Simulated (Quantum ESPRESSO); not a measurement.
## Single-point calculation, with input and output: WS$_{2}$

WS$_{2}$ (P-6m2, 3 atoms in the cell), computed with Kohn-Sham DFT of a periodic cell, PBE, SG15 PBE 1.2, no spin polarisation (Quantum ESPRESSO 7.5).

The structure derives from a Materials Project entry.

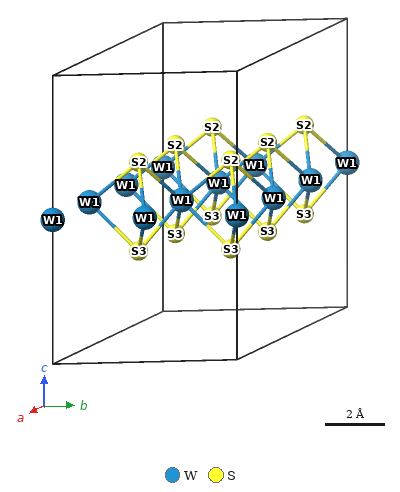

Figure 1. The structure (ball-and-stick view of the 3 × 2 repeat of the cell, with the vacuum cut short, seen slightly off an axis; atoms are numbered from 1 in the order of the input). An atom can appear more than once, as a periodic image. Near neighbours in the periodic cell (some may lie outside the picture): W has 6 S at 2.41 Å; S has 3 W at 2.41 Å.

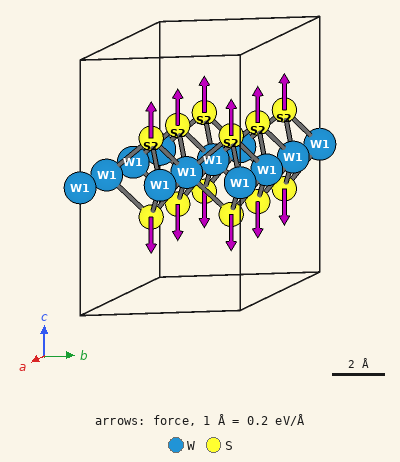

Figure 2. Forces on the atoms as pink arrows (ball-and-stick view of the 3 × 2 repeat of the cell, with the vacuum cut short, seen slightly off an axis; atoms are numbered from 1 in the order of the input). The largest act on S2, S3 (0.29 eV/Å). The geometry is not a stationary point of this energy.

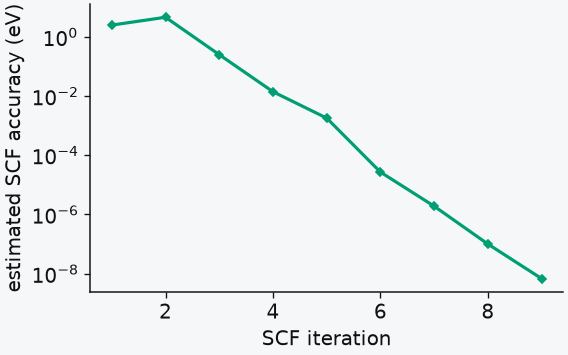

Figure 3. Convergence of the self-consistent field: estimated SCF accuracy against the iteration. The field takes 9 iterations in all.

The input that produced these results follows, with the program's output.

The input
```
&CONTROL
  calculation = 'scf'
  prefix = 'pwscf'
  outdir = './tmp'
  pseudo_dir = './pseudo'
  tprnfor = .true.
  tstress = .true.
  disk_io = 'nowf'
/
&SYSTEM
  ibrav = 0
  nat = 3
  ntyp = 2
  ecutwfc = 75
  nbnd = 28
  occupations = 'smearing'
  smearing = 'fd'
  degauss = 0.00367493
/
&ELECTRONS
  conv_thr = 6d-10
  electron_maxstep = 120
  mixing_beta = 0.5
/
ATOMIC_SPECIES
W    183.8400 W_ONCV_PBE-1.2.upf
S     32.0600 S_ONCV_PBE-1.2.upf
CELL_PARAMETERS angstrom
   3.1835163552    0.0000000000    0.0000000000
  -1.5917581776    2.7570060369    0.0000000000
   0.0000000000    0.0000000000   16.9505778900
ATOMIC_POSITIONS crystal
W      0.0000000000    0.0000000000    0.0000000000
S      0.3333333333    0.6666666667    0.0920005100
S      0.3333333333    0.6666666667    0.9079994900
K_POINTS automatic
5 5 1 0 0 0
```

Launched with:
```bash
OMP_NUM_THREADS=1 mpirun -n 2 pw.x -in pw.in > pw.out
```

What the program printed
```
This program is part of the open-source Quantum ESPRESSO suite
     for quantum simulation of materials; please cite
         "P. Giannozzi et al., J. Phys.:Condens. Matter 21 395502 (2009);
         "P. Giannozzi et al., J. Phys.:Condens. Matter 29 465901 (2017);
         "P. Giannozzi et al., J. Chem. Phys. 152 154105 (2020);
          URL
     in publications or presentations arising from this work. More details at

     Message from routine setup:
     using ibrav=0 with symmetry is DISCOURAGED, use correct ibrav instead

     Subspace diagonalization in iterative solution of the eigenvalue problem:
     a serial algorithm will be used

     --------------------
     sticks:   dense  smooth     PW     G-vecs:    dense   smooth      PW
     Min         372     372    105                44098    44098    6783
     Max         373     373    106                44123    44123    6794
     Sum         745     745    211                88221    88221   13577

     Using Slab Decomposition

     bravais-lattice index     =            0
     lattice parameter (alat)  =       6.0160  a.u.
     unit-cell volume          =    1003.9820 (a.u.)^3
     number of atoms/cell      =            3
     number of atomic types    =            2
     number of electrons       =        40.00
     number of Kohn-Sham states=           28
     kinetic-energy cutoff     =      75.0000  Ry
     charge density cutoff     =     300.0000  Ry
     scf convergence threshold =      6.0E-10
     mixing beta               =       0.5000
     number of iterations used =            8  plain     mixing
     Exchange-correlation= PBE
                           (   1   4   3   4   0   0   0)

     celldm(1)=   6.015974  celldm(2)=   0.000000  celldm(3)=   0.000000
     celldm(4)=   0.000000  celldm(5)=   0.000000  celldm(6)=   0.000000

     crystal axes: (cart. coord. in units of alat)
               a(1) = (   1.000000   0.000000   0.000000 )
               a(2) = (  -0.500000   0.866025   0.000000 )
               a(3) = (   0.000000   0.000000   5.324483 )

     reciprocal axes: (cart. coord. in units 2 pi/alat)
               b(1) = (  1.000000  0.577350 -0.000000 )
               b(2) = (  0.000000  1.154701  0.000000 )
               b(3) = (  0.000000 -0.000000  0.187812 )

     PseudoPot. # 1 for W  read from file:
     W_ONCV_PBE-1.2.upf
     Pseudo is Norm-conserving, Zval = 28.0
     Generated using ONCVPSP code by D. R. Hamann
     Using radial grid of  602 points,  8 beta functions with:
                l(1) =   0
                l(2) =   0
                l(3) =   1
                l(4) =   1
                l(5) =   2
                l(6) =   2
                l(7) =   3
                l(8) =   3

     PseudoPot. # 2 for S  read from file:
     S_ONCV_PBE-1.2.upf
     Pseudo is Norm-conserving, Zval =  6.0
     Generated using ONCVPSP code by D. R. Hamann
     Using radial grid of  602 points,  4 beta functions with:
                l(1) =   0
                l(2) =   0
                l(3) =   1
                l(4) =   1

     atomic species   valence    mass     pseudopotential
     W                28.00   183.84000     W ( 1.00)
     S                 6.00    32.06000     S ( 1.00)

     12 Sym. Ops. (no inversion) found

   Cartesian axes

     site n.     atom                  positions (alat units)
         1        W      tau(   1) = (   0.0000000   0.0000000   0.0000000  )
         2        S      tau(   2) = (  -0.0000000   0.5773503   0.4898551  )
         3        S      tau(   3) = (  -0.0000000   0.5773503   4.8346276  )

     number of k points=     5  Fermi-Dirac smearing, width (Ry)=  0.0037
                       cart. coord. in units 2pi/alat
        k(    1) = (   0.0000000   0.0000000   0.0000000), wk =   0.0800000
        k(    2) = (   0.0000000   0.2309401   0.0000000), wk =   0.4800000
        k(    3) = (   0.0000000   0.4618802   0.0000000), wk =   0.4800000
        k(    4) = (   0.2000000   0.3464102   0.0000000), wk =   0.4800000
        k(    5) = (   0.2000000   0.5773503   0.0000000), wk =   0.4800000

     Dense  grid:    88221 G-vectors     FFT dimensions: (  36,  36, 180)

     Initial potential from superposition of free atoms

     starting charge      39.9123, renormalised to      40.0000

     negative rho (up, down):  2.122E-04 0.000E+00
     Starting wfcs are random

     Self-consistent Calculation

     iteration #  1     ecut=    75.00 Ry     beta= 0.50
     Davidson diagonalization with overlap
     ethr =  1.00E-02,  avg # of iterations = 12.6

     Threshold (ethr) on eigenvalues was too large:
     Diagonalizing with lowered threshold

     Davidson diagonalization with overlap
     ethr =  5.13E-04,  avg # of iterations =  2.0

     negative rho (up, down):  5.052E-05 0.000E+00

     total energy              =    -584.97818854 Ry
     estimated scf accuracy    <       0.18591913 Ry

     iteration #  2     ecut=    75.00 Ry     beta= 0.50
     Davidson diagonalization with overlap
     ethr =  4.65E-04,  avg # of iterations =  2.2

     negative rho (up, down):  3.689E-05 0.000E+00

     total energy              =    -584.98569180 Ry
     estimated scf accuracy    <       0.34022466 Ry

     iteration #  3     ecut=    75.00 Ry     beta= 0.50
     Davidson diagonalization with overlap
     ethr =  4.65E-04,  avg # of iterations =  2.0

     negative rho (up, down):  1.538E-05 0.000E+00

     total energy              =    -585.04679546 Ry
     estimated scf accuracy    <       0.01869368 Ry

     iteration #  4     ecut=    75.00 Ry     beta= 0.50
     Davidson diagonalization with overlap
     ethr =  4.67E-05,  avg # of iterations =  2.0

     negative rho (up, down):  3.639E-07 0.000E+00

     total energy              =    -585.04898888 Ry
     estimated scf accuracy    <       0.00099664 Ry

     iteration #  5     ecut=    75.00 Ry     beta= 0.50
     Davidson diagonalization with overlap
     ethr =  2.49E-06,  avg # of iterations =  6.2

     negative rho (up, down):  8.087E-08 0.000E+00

     total energy              =    -585.04905361 Ry
     estimated scf accuracy    <       0.00013088 Ry

     iteration #  6     ecut=    75.00 Ry     beta= 0.50
     Davidson diagonalization with overlap
     ethr =  3.27E-07,  avg # of iterations =  2.0

     total energy              =    -585.04907781 Ry
     estimated scf accuracy    <       0.00000201 Ry

     iteration #  7     ecut=    75.00 Ry     beta= 0.50
     Davidson diagonalization with overlap
     ethr =  5.03E-09,  avg # of iterations =  3.0

     total energy              =    -585.04907838 Ry
     estimated scf accuracy    <       0.00000014 Ry

     iteration #  8     ecut=    75.00 Ry     beta= 0.50
     Davidson diagonalization with overlap
     ethr =  3.40E-10,  avg # of iterations =  2.2

     total energy              =    -585.04907842 Ry
     estimated scf accuracy    <          7.7E-09 Ry

     iteration #  9     ecut=    75.00 Ry     beta= 0.50
     Davidson diagonalization with overlap
     ethr =  1.91E-11,  avg # of iterations =  3.4

     End of self-consistent calculation

          k = 0.0000 0.0000 0.0000 ( 10979 PWs)   bands (ev):

   -72.3670 -36.6216 -36.4706 -36.4706 -26.5531 -26.5486 -26.5486 -26.5320
   -26.4809 -26.4809 -26.4554 -13.1153 -11.4445  -4.6719  -1.2342  -1.2342
    -0.4064   0.0130   0.0130   1.6801   4.5619   4.5619   4.7391   4.7391
     6.6418   7.1734   7.2392   8.3820

          k = 0.0000 0.2309 0.0000 ( 11020 PWs)   bands (ev):

   -72.3613 -36.6004 -36.5869 -36.4977 -26.5495 -26.5490 -26.5469 -26.5362
   -26.4830 -26.4814 -26.4539 -12.4971 -11.2241  -3.9986  -2.5005  -1.7734
    -0.7730  -0.6497   0.2049   1.1518   4.0114   4.3256   4.5936   5.4909
     7.6435   7.9235   8.7764   9.5527

          k = 0.0000 0.4619 0.0000 ( 11012 PWs)   bands (ev):

   -72.3520 -36.7703 -36.5659 -36.5414 -26.5497 -26.5440 -26.5436 -26.5431
   -26.4863 -26.4821 -26.4513 -11.2649 -10.8040  -4.5322  -3.2188  -2.7410
    -1.6504  -0.3514   0.2448   0.5444   4.3582   4.6193   5.6072   6.3488
     7.6542   9.2255   9.2398  10.3279

          k = 0.2000 0.3464 0.0000 ( 11002 PWs)   bands (ev):

   -72.3538 -36.7063 -36.5726 -36.5633 -26.5489 -26.5452 -26.5448 -26.5417
   -26.4851 -26.4826 -26.4518 -11.5419 -10.8825  -3.8526  -2.8672  -2.7575
    -1.9219  -0.9440   0.1497   0.8130   3.8514   4.6648   4.9018   6.5244
     8.9677   9.2560   9.4045  10.2979

          k = 0.2000 0.5774 0.0000 ( 11020 PWs)   bands (ev):

   -72.3491 -36.7631 -36.6198 -36.5553 -26.5486 -26.5453 -26.5444 -26.5417
   -26.4862 -26.4836 -26.4505 -10.8148 -10.6209  -4.2502  -3.8682  -2.6136
    -1.7312  -1.5082  -0.4828   1.3183   4.0131   5.3596   5.3759   6.6991
     7.6744  10.0143  10.9014  11.0845

     the Fermi energy is     2.7187 ev

!    total energy              =    -585.04907843 Ry
     estimated scf accuracy    <          5.0E-10 Ry
     smearing contrib. (-TS)   =      -0.00000000 Ry
     internal energy E=F+TS    =    -585.04907843 Ry

     The total energy is F=E-TS. E is the sum of the following terms:
     one-electron contribution =   -2423.33280794 Ry
     hartree contribution      =    1215.86222440 Ry
     xc contribution           =     -51.65350069 Ry
     ewald contribution        =     674.07500581 Ry

     convergence has been achieved in   9 iterations

     Forces acting on atoms (cartesian axes, Ry/au):

     atom    1 type  1   force =     0.00000000    0.00000000    0.00000000
     atom    2 type  2   force =     0.00000000    0.00000000    0.01145298
     atom    3 type  2   force =     0.00000000    0.00000000   -0.01145298

     Total force =     0.016197     Total SCF correction =     0.000012

     Computing stress (Cartesian axis) and pressure

          total   stress  (Ry/bohr**3)                   (kbar)     P=        6.84
   0.00003655  -0.00000000   0.00000000            5.38       -0.00        0.00
   0.00000000   0.00003655   0.00000000            0.00        5.38        0.00
   0.00000000   0.00000000   0.00006643            0.00        0.00        9.77

=------------------------------------------------------------------------------=
   JOB DONE.
=------------------------------------------------------------------------------=
```

Summary

| quantity | value |
| --- | --- |
| outcome | converged |
| space group (tolerance 0.01 Å) | P-6m2 (187) |
| electrons treated | 40 |
| free energy | −7959.9982 eV |
| Fermi energy | 2.719 eV |
| gap on the k-point mesh | 2.17 eV |
| pressure | 0.68 GPa |
| largest force (length of the vector) | 0.294 eV/Å |
| hardware | 2 threads of Arm Neoverse N1, 24 GiB of memory available, shared host |
| wall time | 30 s (CPU time 60 s) |
| peak memory | 0.24 GiB |

Remarks

Notes on the run: negative rho. Points of doubt noted for this run: coarse mesh. Spin–orbit coupling is left out, which matters for W.
